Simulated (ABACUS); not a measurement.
**A series of single points on CaH₂O₂**

System: CaH₂O₂ (P-3m1, 5 atoms in the cell).
Method: Kohn-Sham DFT of a periodic cell, PBEsol, PseudoDojo NC SR 0.4.1 PBEsol standard, no spin polarisation (ABACUS 3.10.1).

The 7 runs differ only in the geometry, by an even scaling of the cell at fixed fractional positions. The structure derives from an entry of the Crystallography Open Database.

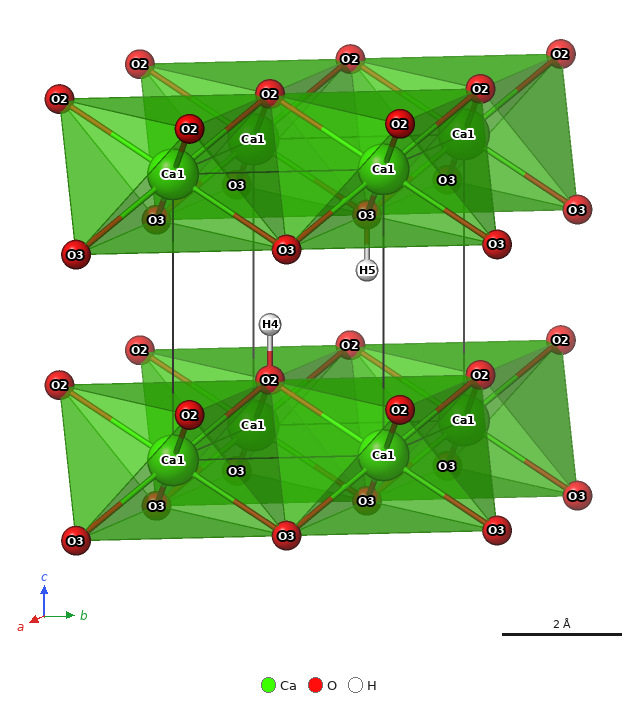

Figure 1. The structure of run 4 (polyhedral view of the cell of the calculation, seen slightly off an axis; polyhedra are completed across the faces of the cell; atoms are numbered from 1 in the order of the input). An atom can appear more than once, as a periodic image.

### The input of run 4
```
INPUT_PARAMETERS
suffix              CaH2O2
calculation         scf
basis_type          pw
pseudo_dir          ./
symmetry            1
dft_functional      pbesol
ecutwfc             84
pseudo_rcut         7
nspin               1
nbands              16
ks_solver           dav
smearing_method     fd
smearing_sigma      0.00367493
scf_thr             1e-08
scf_nmax            100
mixing_type         broyden
mixing_beta         0.7
cal_force           1
cal_stress          1
kpar                4
```

### File STRU of run 4
```
ATOMIC_SPECIES
Ca 40.0780 Ca.upf
O 15.9990 O.upf
H 1.0080 H.upf

LATTICE_CONSTANT
1.8897261246

LATTICE_VECTORS
3.5890000000 0.0000000000 0.0000000000
-1.7945000000 3.1081651742 0.0000000000
0.0000000000 0.0000000000 4.9110000000

ATOMIC_POSITIONS
Direct

Ca
0.0
1
0.0000000000 0.0000000000 0.0000000000 1 1 1

O
0.0
2
0.6666666667 0.3333333333 0.2341000000 1 1 1
0.3333333333 0.6666666667 0.7659000000 1 1 1

H
0.0
2
0.6666666667 0.3333333333 0.4285000000 1 1 1
0.3333333333 0.6666666667 0.5715000000 1 1 1
```

### File KPT of run 4
```
K_POINTS
0
Gamma
9 9 6 0 0 0
```

Command:
```bash
OMP_NUM_THREADS=1 mpirun -np 4 abacus > log
```

Run 3 differs from it as follows:
```diff
-3.5890000000 0.0000000000 0.0000000000
--1.7945000000 3.1081651742 0.0000000000
-0.0000000000 0.0000000000 4.9110000000
+3.5649120259 0.0000000000 0.0000000000
+-1.7824560129 3.0873043767 0.0000000000
+0.0000000000 0.0000000000 4.8780392753
```

### Results, with one run withheld

| run | volume per atom (Å³) | free energy per atom, from the lowest run given (meV) | pressure (GPa) | gap on the mesh (eV) |
| --- | --- | --- | --- | --- |
| 1 | 10.299 | 10.89 | 5.89 | 4.34 |
| 2 | 10.518 | 4.38 | 3.60 | 4.26 |
| 3 | 10.738 | ? | ? | ? |
| 4 | 10.957 | 0.00 | −0.34 | 4.10 |
| 5 | 11.176 | 1.60 | −2.03 | 4.03 |
| 6 | 11.395 | 5.40 | −3.57 | 3.96 |
| 7 | 11.614 | 11.20 | −4.96 | 3.89 |

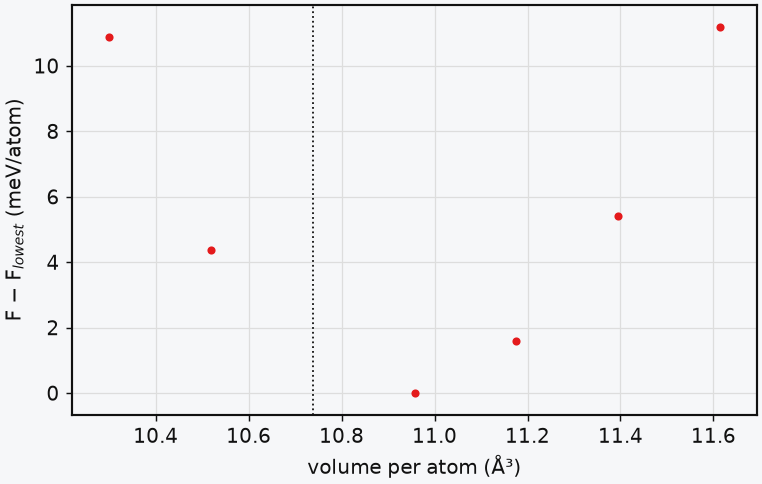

Figure 2. Free energy per atom of the runs given; the dotted line marks run 3.

What should run 3 give?

A cubic polynomial in V^(−2/3) (the Birch–Murnaghan form), fitted to the 6 runs given, misses them by under 0.01 meV per atom. With x = V^(−2/3) − 0.20247 Å⁻², it reads F = 0.04689 − 236.42 x + 1.6761e+05 x² − 15339 x³ (meV per atom). At run 3 it gives 0.83 meV per atom, and the run itself gives 0.84. The slope of the fit gives a pressure −dF/dV of 1.56 GPa there, and the run prints 1.53 GPa. The fit has its minimum at 10.919 Å³ per atom, where V d²F/dV² gives 90.2 GPa. Cell shape and fractional positions are held, so this is the stiffness under even scaling; the relaxed bulk modulus wasn't computed and can be far lower in a crystal of layers, chains or molecules like this one. The gap on the mesh goes, without turning, from 4.34 eV in run 1 to 3.89 eV in run 7; run 3 has 4.18 eV. These are gaps of this functional on this mesh, which can miss the band edges; they aren't the measured gap.

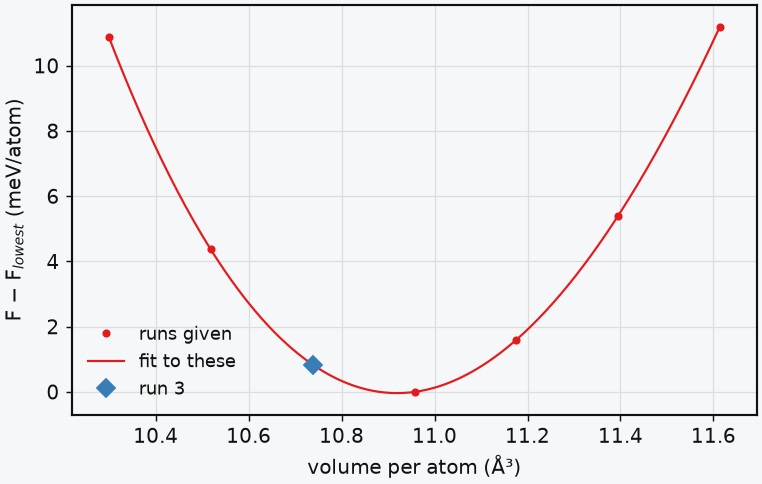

Figure 3. The fit and the withheld run.

### Some lines of the output (run 3)
```
[...]
 E_Fermi        0.0654898076         0.8910345448
 E_Fermi        0.4502226664         6.1255936311
 E_Fermi        0.3165211885         4.3064917013
 E_Fermi        0.3329237825         4.5296604413
 E_Fermi        0.2985678613         4.0622241527
 E_Fermi        0.3757804069         5.1127547300
 E_Fermi        0.3763202925         5.1201002504
 E_Fermi        0.3763186286         5.1200776121
 E_KS(sigma->0) -145.9093448089      -1985.1984808478
 E_Fermi        0.3763525345         5.1205389253
 final etot is -1985.1984808 eV
 EFERMI = 5.1205389253 eV
 TOTAL-PRESSURE: 15.338438 KBAR
 !FINAL_ETOT_IS -1985.1984808477957358 eV
```

Cost: 7 timed runs behind this (PBEsol equation of state; inputs of 5 atoms) needed 28 to 38 s of wall time each (median 34 s), on 4 MPI ranks of Intel Xeon Platinum 8259CL (Skylake/Cascade Lake). The hosts were shared, so the times are rough.
